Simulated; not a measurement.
## Geometry relaxation of ZnS (part 1 of 2)

System: ZnS (4 atoms in the cell).
Method: DFT PBE, scalar-relativistic, plane waves, PAW, no spin polarisation.

The structure derives from a Materials Project entry. Figures and captions count atoms from 1; the log counts them from 0 in places.

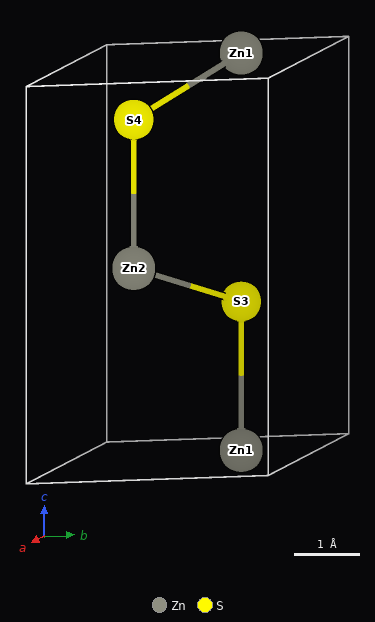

Figure 1. The input geometry (ball-and-stick view of the cell of the calculation, seen slightly off an axis; atoms are numbered from 1 in the order of the input). An atom can appear more than once, as a periodic image. Near neighbours in the periodic cell (some may lie outside the picture): Zn has 4 S at 2.33 to 2.34 Å; S has 4 Zn at 2.33 to 2.34 Å.

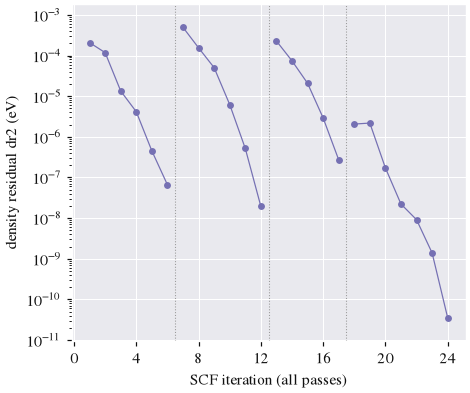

Figure 2. Convergence of the self-consistent field: density residual dr2 against the SCF iteration. The dotted lines part the SCF passes of the relaxation: geometry steps, rejected trials and re-solves on a re-selected basis. The passes take 6, 6, 5 and 7 iterations.

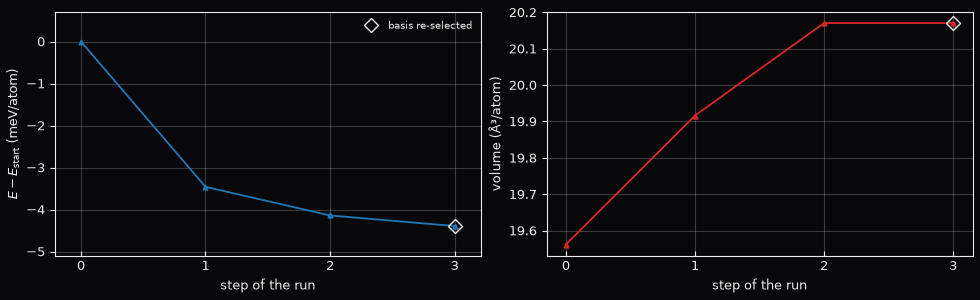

Figure 3. Progress of the relaxation, step by step (the first geometry is step 0 here and step 1 in the log).

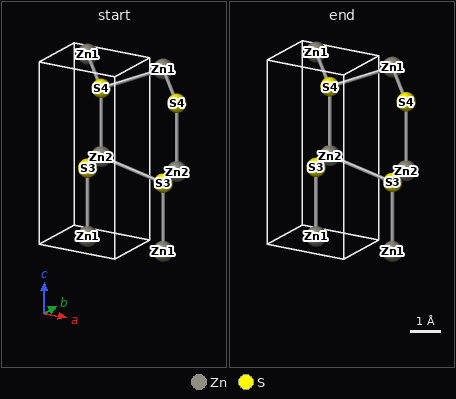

Figure 4. Before (left) and after (right) the relaxation, at one scale (ball-and-stick view of the cell of the calculation, repeated 2 × 1 × 1, seen slightly off an axis). No atom moves by more than 0.005 Å relative to the cell. The volume changes by +3.1 %, with a = b 3.806 → 3.844 Å (+1.0 %), c 6.238 → 6.305 Å (+1.1 %). Among the contacts that change: Zn1–S4 2.332 → 2.356 Å, Zn1–S3 2.338 → 2.361 Å. The space group stays P6_3mc (No. 186). Over 2 geometry steps the energy falls by 4.1 meV per atom. Largest force component: 0.011 eV/Å at the start, 0.00097 eV/Å at the end. Pressure: 2.33 GPa at the start and 0.05 GPa at the end. A last SCF at the same geometry on a re-selected plane-wave basis shifts the energy by −0.3 meV per atom. (Atoms are counted from 1 in the order of the input.)

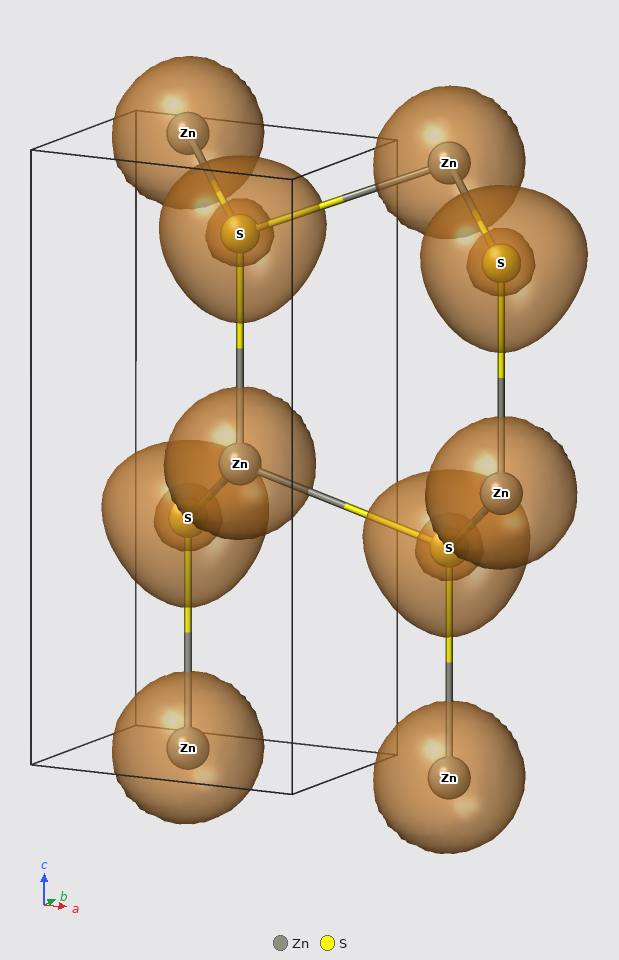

Figure 5. Isosurface of the valence electron density at 0.8 e/Å³ (orange), seen slightly off an axis. Sticks mark near contacts. The outline is the cell set on symmetry axes. At this value the density breaks into separate islands; it holds about 60 % of the electrons treated as valence. It is pinched off along the Zn–S (2.36 Å) contacts. On the grid the lowest density along these lines, outside the cores, is 0.46 e/Å³ (Zn–S, 2.36 Å). The plotted fields are those of the smooth pseudo-waves, so they aren't physical inside the PAW spheres.

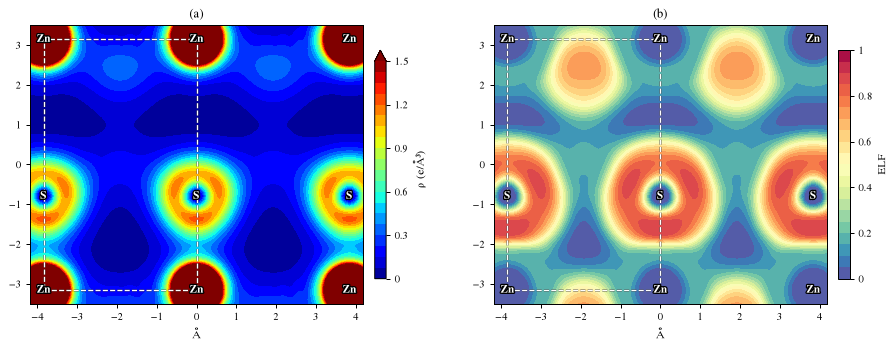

Figure 6. (a) valence pseudo-density; (b) electron localisation function on the (010) plane of the conventional cell. Atoms in the plane: Zn and S. Zn–S (2.36 Å): ρ at the midpoint is about 0.48 e/Å³; the ELF is about 0.55 at the midpoint. Away from the nuclei the density in this plane falls to 0.02 e/Å³ at its lowest.

These pictures come from the run below.

The input:
```yaml
crystal:
  lattice:
    - [3.8057964671, 0.0, 0.0]
    - [-1.9028982335, 3.2959164221, 0.0]
    - [0.0, 0.0, 6.23798163]
  atoms:
    - { symbol: Zn, position: [0.33333333, 0.66666667, 0.00013968] }
    - { symbol: Zn, position: [0.66666667, 0.33333333, 0.50013968] }
    - { symbol: S, position: [0.33333333, 0.66666667, 0.37486032] }
    - { symbol: S, position: [0.66666667, 0.33333333, 0.87486032] }
basis:
  ecutwfc: 420
kpoints:
  mp_grid: { grid: [12, 12, 6] }
hamiltonian:
  xc: pbe
scf:
  occupations: { method: gaussian, width: 0.02 }
output:
  forces: true
  stress: true
  eigenvalues: true
  write_density: true
  write_potential: true
  elf: true
  volumetric_format: npy
relax:
  adjacent_minimum: "off"
  f_tol: 0.005
  max_steps: 80
  cell: { stress_tol: 0.05 }
```

Command:
```bash
dft run input.yaml --threads 4 --pin off --max-ram 10240MiB --backend cpu --events-out ev --progress --plain --runs-dir out
```

Output:
```
Engine: dft, x86_64-unknown-linux-gnu
Pseudopotentials: kind: paw
Pseudopotential: Zn, paw, valence charge 12, recommended cutoff 420 eV (normal), Zn.paw
Pseudopotential: S, paw, valence charge 6, recommended cutoff 420 eV (normal), S.paw
Functional definition: PBE
  parameter kappa = 0.804
  parameter beta = 0.06672455060314922
  exchange = pbe_x(kappa = kappa, mu = beta*pi^2/3)
  correlation = pbe_c(beta = beta)
Crystal: 4 atoms, lattice volume = 78.247 Å³
Basis set: ecut = 420 eV, 1521 PW (Γ), exchange–correlation on 54×54×90 points (8 copies of the dense FFT grid, shifted against one another)
Bands: 22, of which v1, the nominal top of the filled ones, is band 18 counted from 1 (17 counted from 0)
Symmetry: 12 space group operations
Space group: P63mc (ITA 186), of the structure as read, at distance tolerance 4.3e-5 Å
k-points: 76 of 864 (time reversal used)
Non-local potential: Zn, projectors of the file, l = 0: 2, l = 1: 2, l = 2: 3, l = 3: 1
Non-local potential: S, projectors of the file, l = 0: 2, l = 1: 2, l = 2: 2
PAW form: soft (Blöchl's): semilocal exchange-correlation on the pseudo side does not see the compensation charge
PAW one-centre angular grid: Zn, 590 points (default); XC on 64 Gauss nodes
PAW one-centre angular grid: S, 110 points (default); XC on 64 Gauss nodes
Initial density: superposition of atomic densities (neutral atoms: chi_scale 0, normalization atom), corrected by the library's trained network
Initial wavefunctions: pseudopotential atomic-orbital guess
Functional: x = pbe(κ = 0.804, μ = 0.2195149727645171), c = pbe(β = 0.06672455060314922)
SCF iter   1: F=—  HF=-8445.439493 eV  |F-HF|=—  |Δ(HF+E_count)|=         —  Δρ=5.08e-4  dr2=2.08e-4  ethr=1.77e-3  ⟨swp⟩=6.3  Hψ=8281  notcnv=0
preconditioner: auto → Resta (q_TF=auto, 2.397 Å⁻¹)  ε∞=6.6  [insulator: Δε(μ)=2.216 eV  Ē_g=10.674 eV  σ=0.020 eV  W_gap=1.00  n_scr=22 (ndim 8)  ℏωp=25.2 eV  f_vac=0.038  D(μ)=0.00/eV (n_scr^D=0)  ε∞_Penn≈6.6]
SCF iter   2: F=—  HF=-8445.439891 eV  |F-HF|=—  |Δ(HF+E_count)|=   3.97e-4  Δρ=4.35e-4  dr2=1.18e-4  ethr=5.77e-7  ⟨swp⟩=2.7  Hψ=4007  notcnv=0
SCF iter   3: F=—  HF=-8445.439968 eV  |F-HF|=—  |Δ(HF+E_count)|=   7.72e-5  Δρ=1.46e-4  dr2=1.34e-5  ethr=3.29e-7  ⟨swp⟩=2.0  Hψ=2900  notcnv=0
SCF iter   4: F=—  HF=-8445.439913 eV  |F-HF|=—  |Δ(HF+E_count)|=   5.45e-5  Δρ=7.02e-5  dr2=4.14e-6  ethr=3.72e-8  ⟨swp⟩=2.0  Hψ=3040  notcnv=0
SCF iter   5: F=—  HF=-8445.439913 eV  |F-HF|=—  |Δ(HF+E_count)|=   4.96e-7  Δρ=2.53e-5  dr2=4.51e-7  ethr=1.15e-8  ⟨swp⟩=2.8  Hψ=2954  notcnv=0
SCF iter   6: F=-8445.439913 eV  HF=-8445.439913 eV  |F-HF|=6.49e-9  |Δ(HF+E_count)|=   3.76e-7  Δρ=1.03e-5  dr2=6.62e-8  ethr=2.78e-10  ⟨swp⟩=9.1  Hψ=12902  notcnv=0
SCF 1 converged in 6 iterations: F = -8445.439913 eV  dr2 = 6.62e-8
  greatest PAW one-centre occupation: 0.983 electrons in one spin orbital (limit 2), on the Zn atom at site 1 (counted from 0), in its partial waves of l = 2
relax step   1: F+E_penalty+E_count = -8445.43991323 eV  Δ(F+E_penalty+E_count) = +0.000e0 eV  max|allowed force component| = 1.059e-2 eV/Å  Δτ_max = 0.0000 Å  P = +2.326 GPa  Ω = 78.247 Å³  (6 SCF iters, dr2 threshold 1.00e-7 eV, accepted)
Crystal: 4 atoms, lattice volume = 79.664 Å³
Basis set: ecut = 420 eV, 1545 PW (Γ), exchange–correlation on 54×54×90 points (8 copies of the dense FFT grid, shifted against one another)
Initial density: handed on by an earlier stage of this run
Initial wavefunctions: those handed on with the density
iter 1 solved again at ethr=1.44e-6 eV; its pass at ethr=3.10e-3 eV (dr2=5.20e-4 eV) is discarded
SCF iter   1: F=—  HF=-8445.453888 eV  |F-HF|=—  |Δ(HF+E_count)|=         —  Δρ=8.20e-4  dr2=4.94e-4  ethr=1.44e-6  ⟨swp⟩=2.1  Hψ=9877  notcnv=0
preconditioner: auto → Resta (q_TF=auto, 2.390 Å⁻¹)  ε∞=6.6  [insulator: Δε(μ)=2.135 eV  Ē_g=10.592 eV  σ=0.020 eV  W_gap=1.00  n_scr=22 (ndim 8)  ℏωp=25.0 eV  f_vac=0.042  D(μ)=0.00/eV (n_scr^D=0)  ε∞_Penn≈6.6]
SCF iter   2: F=—  HF=-8445.453813 eV  |F-HF|=—  |Δ(HF+E_count)|=   7.53e-5  Δρ=3.91e-4  dr2=1.55e-4  ethr=1.37e-6  ⟨swp⟩=2.0  Hψ=2902  notcnv=0
SCF iter   3: F=—  HF=-8445.453761 eV  |F-HF|=—  |Δ(HF+E_count)|=   5.24e-5  Δρ=3.34e-4  dr2=5.03e-5  ethr=4.31e-7  ⟨swp⟩=2.0  Hψ=2879  notcnv=0
SCF iter   4: F=—  HF=-8445.453745 eV  |F-HF|=—  |Δ(HF+E_count)|=   1.58e-5  Δρ=7.35e-5  dr2=6.24e-6  ethr=1.40e-7  ⟨swp⟩=2.0  Hψ=2888  notcnv=0
SCF iter   5: F=—  HF=-8445.453751 eV  |F-HF|=—  |Δ(HF+E_count)|=   6.17e-6  Δρ=2.25e-5  dr2=5.19e-7  ethr=1.73e-8  ⟨swp⟩=2.3  Hψ=2972  notcnv=0
SCF iter   6: F=-8445.453752 eV  HF=-8445.453752 eV  |F-HF|=4.74e-8  |Δ(HF+E_count)|=   1.10e-6  Δρ=5.45e-6  dr2=1.95e-8  ethr=1.11e-9  ⟨swp⟩=10.2  Hψ=13167  notcnv=0
SCF 2 converged in 6 iterations: F = -8445.453752 eV  dr2 = 1.95e-8
  greatest PAW one-centre occupation: 0.983 electrons in one spin orbital (limit 2), on the Zn atom at site 0 (counted from 0), in its partial waves of l = 2
relax step   2: F+E_penalty+E_count = -8445.45375223 eV  Δ(F+E_penalty+E_count) = -1.384e-2 eV  max|allowed force component| = 4.078e-3 eV/Å  Δτ_max = 0.0008 Å  P = +0.953 GPa  Ω = 79.664 Å³  energy of the carried Pulay correction = -5.987e-4 eV  (6 SCF iters, dr2 threshold 4.00e-7 eV, accepted)
Crystal: 4 atoms, lattice volume = 80.681 Å³
Basis set: ecut = 420 eV, 1581 PW (Γ), exchange–correlation on 54×54×90 points (8 copies of the dense FFT grid, shifted against one another)
iter 1 solved again at ethr=1.15e-6 eV; its pass at ethr=3.10e-3 eV (dr2=4.16e-4 eV) is discarded
```
